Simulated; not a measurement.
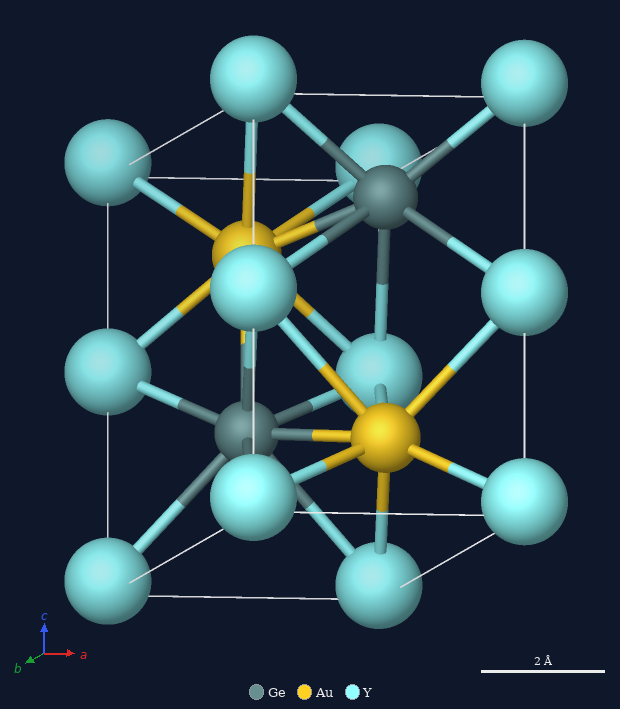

The figure gives a ball-and-stick picture of the atoms, viewed from a general direction. The edges of the conventional unit cell are marked.

Q: What ratio of elements does the structure have?

A: YGeAu. The cell holds 2 Y, 2 Ge, 2 Au, counting shared atoms by their share.

Q: What lattice type does the structure have?

A: Primitive hexagonal.

Q: Which of the 230 space groups is it?

A: P6_3mc (No. 186), with Ge on 2b, Au on 2b and Y on 2a.

Q: Describe the bonded network.

A: The bonds build a three-dimensional framework.

The picture shows a structure as deposited in the Crystallography Open Database, scaled to 102.5 % of the listed volume; the geometry isn't optimised. It went into a calculation with the program.

Cost: the run behind this (6 atoms in its input) needed 2 min (wall time) on one thread of Intel Xeon Platinum 8375C (Ice Lake), with a peak memory of 0.92 GiB. The host was shared with other jobs. The program was a development build.
